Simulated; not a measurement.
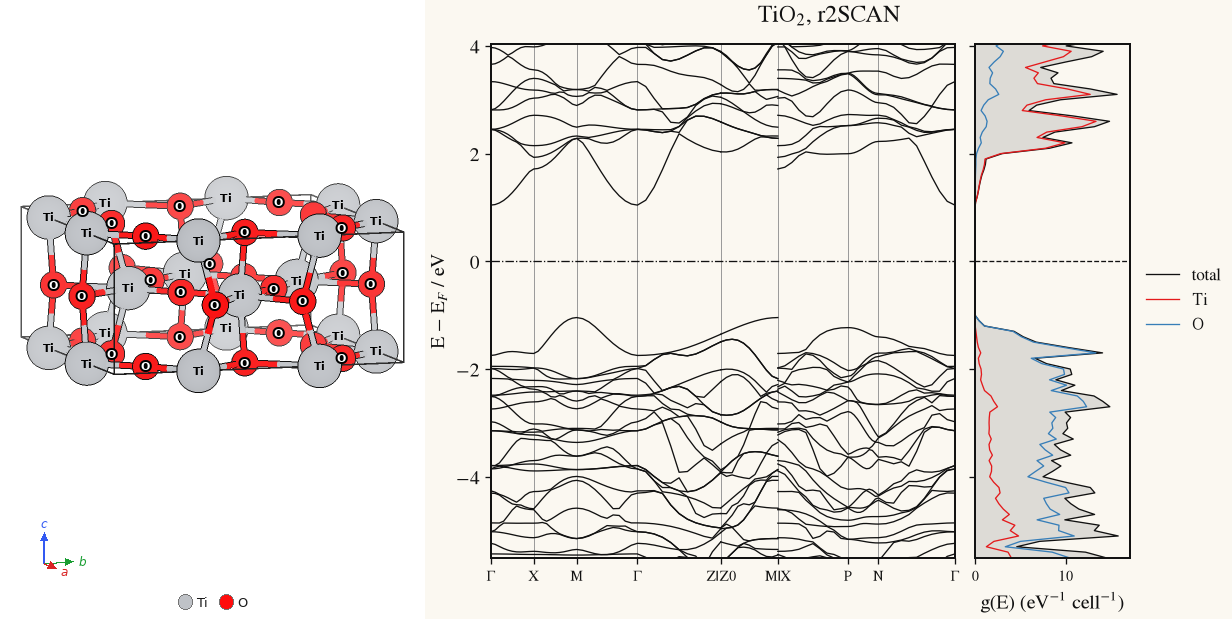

Band structure and density of states, beside the structure. Energies are counted from the Fermi level. The partial curves are projected on Löwdin-orthogonalised atomic shells.

The input:

```
crystal:
  lattice:
    - [-4.3489027766, 4.3489027766, 1.8808798339]
    - [4.3489027766, -4.3489027766, 1.8808798339]
    - [4.3489027766, 4.3489027766, -1.8808798339]
  atoms:
    - { symbol: Ti, position: [0.2911432255, 0.001298515, 0.2924417406] }
    - { symbol: Ti, position: [0.001298515, 0.7088567745, 0.7101552895] }
    - { symbol: Ti, position: [0.998701485, 0.2911432255, 0.2898447105] }
    - { symbol: Ti, position: [0.7088567745, 0.998701485, 0.7075582594] }
    - { symbol: O, position: [0.4994795341, 0.151188583, 0.650668117] }
    - { symbol: O, position: [0.1605345299, 0.8402093603, 0.0007438902] }
    - { symbol: O, position: [0.151188583, 0.5005204659, 0.6517090489] }
    - { symbol: O, position: [0.1597906397, 0.1605345299, 0.3203251696] }
    - { symbol: O, position: [0.8402093603, 0.8394654701, 0.6796748304] }
    - { symbol: O, position: [0.848811417, 0.4994795341, 0.3482909511] }
    - { symbol: O, position: [0.8394654701, 0.1597906397, 0.9992561098] }
    - { symbol: O, position: [0.5005204659, 0.848811417, 0.349331883] }
basis:
  ecutwfc: 500
kpoints:
  mp_grid: { grid: [8, 8, 8] }
  band_path:
    path:
      - [[0.0, 0.0, 0.0], [-0.5, 0.5, 0.0], [-0.5, 0.5, 0.5], [0.0, 0.0, 0.0], [-0.29676304, -0.29676304, 0.29676304]]
      - [[-0.70323696, 0.29676304, 0.70323696], [-0.5, 0.5, 0.5]]
      - [[-0.5, 0.5, 0.0], [-0.75, 0.25, 0.25], [-0.5, 0.0, 0.5], [0.0, 0.0, 0.0]]
    npoints: 10
hamiltonian:
  xc: r2scan
scf:
  occupations: { method: gaussian, width: 0.02 }
  n_extra_bands: 30
output:
  forces: true
  stress: true
  eigenvalues: true
  populations: true
  dos: { projected: true, de: 0.02, nscf_kmesh: { grid: [12, 12, 12] } }
  bader: false
  write_density: true
  write_potential: true
  elf: true
  volumetric_format: npy
```

Run as:
```bash
dft run input.yaml --threads 2 --pin off --max-ram 5120MiB --backend cpu --events-out ev --progress --plain --runs-dir out
```

> Is there a gap? Give its size, its kind and where the band edges lie.

The bands leave a gap. The gap along this path is 2.09 eV and indirect, from the valence-band top at M to the conduction-band bottom at Γ; the smallest direct gap is 2.79 eV, at Γ.

> How many bands meet at the valence-band top?

The top valence level at M is a single band, not degenerate (spin aside).

> What is the character of the states on either side of the gap?

By projected weight, the top eV of the valence band is O almost alone; the bottom eV of the conduction band is Ti almost alone.

The r2SCAN single point behind this (12 atoms in its input) took 3.9 min of wall time on 2 threads of Arm Neoverse V1, with a peak memory of 2.2 GiB. The host was shared, and the program was a development build.
